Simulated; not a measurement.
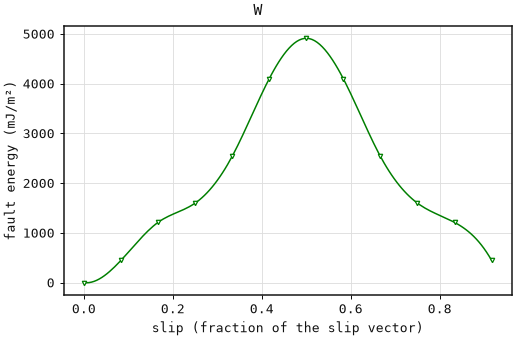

The plot gives the computed fault energy against slip for W, space group Im-3m (No. 229).

The given structure:
```
CELL_PARAMETERS angstrom
-1.59730 1.59730 -1.59730
-1.59730 -1.59730 1.59730
0.00000 6.38920 6.38920
ATOMIC_POSITIONS crystal
W 0.00000 0.00000 0.87500
W 0.50000 0.50000 0.12500
W 0.00000 0.00000 0.37500
W 0.50000 0.50000 0.62500
```

Calculation: rigid slide of a crystal across a plane by tilting cell vector c, one fault a cell, unrelaxed, by plane-wave density functional theory with PAW datasets, free energies less that of the undisturbed cell; scalar-relativistic. Level: PBEsol, no spin polarisation.

```
          setting                                        value
      wave cutoff                                       420 eV
           k mesh                                      18×18×5
      occupations                                     Gaussian
   smearing width                                      0.15 eV
          k shift                       (0, 0, 0) (mesh steps)
            start                                     as given
height of the cut                0 (fraction of cell vector c)
      slip vector  (1, -1) (multiples of cell vectors a and b)
```

The points at slip 0.5833, 0.6667, 0.75, 0.8333 and 0.9167 follow from computed ones by symmetry.

**How high is the barrier to slip, and is there a metastable fault?**

The highest fault energy among the points, a lower bound to the barrier to rigid slip along this vector, is 4910 mJ/m² at slip 0.5; no local minimum, hence no metastable fault, shows among the points.

**What does the calculation give for the spacing at cut?**

2.26 Å.

Keep in mind: atoms far too close at some points of the scan; reference crystal is not relaxed.

Timing: 7 of the runs behind this (PBEsol single point; inputs of 4 atoms) took 12 to 21 s of wall time each (median 13 s), on 2 threads of Arm Neoverse V1 or Intel Xeon Platinum 8488C (Sapphire Rapids). Launch command: `dft run input.yaml --threads 2 --pin off --max-ram 5120MiB --backend cpu --events-out ev --progress --plain --runs-dir out`. The hosts were shared with other jobs. The program was a development build.
